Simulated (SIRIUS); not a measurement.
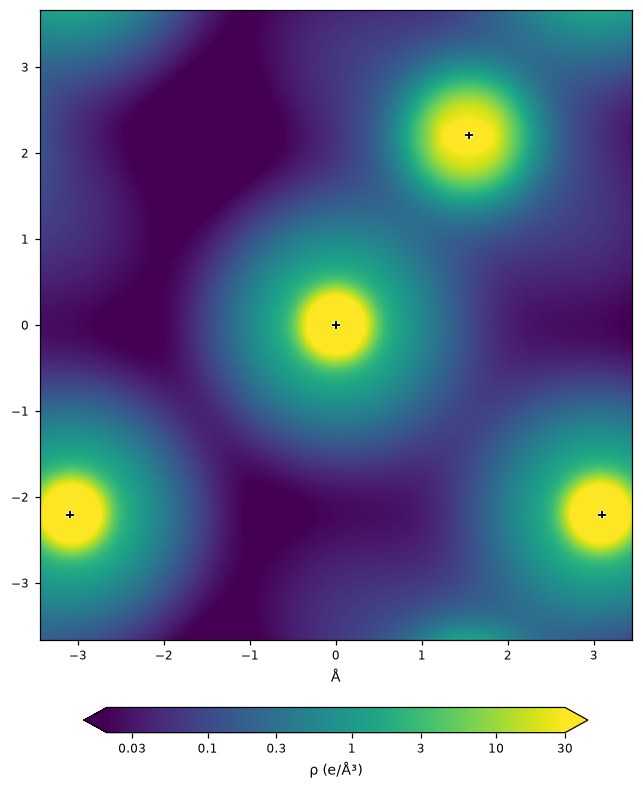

The total electron density on a plane through atoms (crosses mark nuclei in the plane).

All numbers below come from Kohn-Sham DFT of a periodic cell, PBE, all-electron FP-LAPW in SIRIUS.

Candidates:
A. H, a = 3.16 Å, b = 3.16 Å, c = 3.16 Å, α = 98.58°, β = 115.18°, γ = 115.18°. Space group P-1; a cell that goes back to a database of computed crystals (as listed there, or changed since), not necessarily the ambient phase.
B. WC, a = 2.91 Å, b = 2.91 Å, c = 2.84 Å, α = 90.00°, β = 90.00°, γ = 120.00°. Space group P-6m2.
C. MnBr2, a = 3.82 Å, b = 3.82 Å, c = 6.19 Å, α = 90.00°, β = 90.00°, γ = 120.00°. Space group P-3m1; spin-polarised.

> Which candidate gave the map?

Candidate C: MnBr2 on the (110) plane of the conventional cell, which holds Br and Mn. Mn–Br (2.69 Å): ρ is about 0.31 e/Å³ halfway, with its minimum of 0.28 e/Å³ about 1.2 Å from Mn.

Run times: 3 timed runs behind this (PBE single point; inputs of 2 to 3 atoms) took 1.8 to 14 min of wall time each, on 1 to 2 threads of Arm Neoverse V1 or Arm Neoverse V2. The hosts were shared with other jobs.
